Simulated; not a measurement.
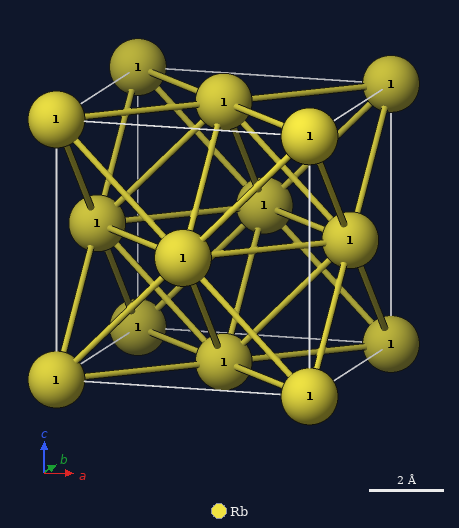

Reference structure: a symmetric starting cell of Rb. Style: ball-and-stick. Shown: the conventional cell (4 times the calculation's cell), slightly off an axis. Lengths and directions refer to the drawn axes.

Level of theory: DFT PBEsol, scalar-relativistic, plane waves, PAW. (plane-wave cutoff 420 eV; k-point mesh 10 × 10 × 10; occupations gaussian; smearing width 0.1 eV; no spin polarisation)

Change: All lengths are scaled by +3.4 % (volume +10.7 %), the atoms keeping their fractional coordinates. No relaxation follows. The starting cell wasn't computed here and needn't be at equilibrium, so the pressure needn't be due to the change alone.

**What is the effect?**

The pressure is −0.4 GPa (not all of it need come from the change, since the unchanged cell can be under pressure at this level too). All forces vanish by symmetry. Near-neighbour distances before and after: Rb–Rb 5.148 → 5.325 Å. The space group stays Fm-3m (No. 225).

The changed structure in the same view:

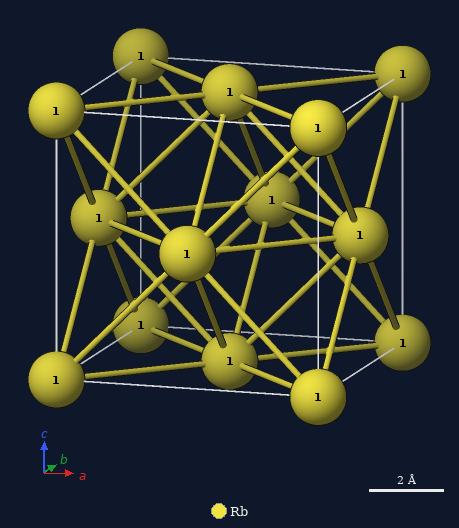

Run time: the PBEsol single point behind this took 6.4 s of wall time on one thread (processor not recorded). Command: `dft run input.yaml --threads 1 --pin off --max-ram 1331MiB --backend cpu --events-out ev --progress --plain --runs-dir out`. The program was a development build.
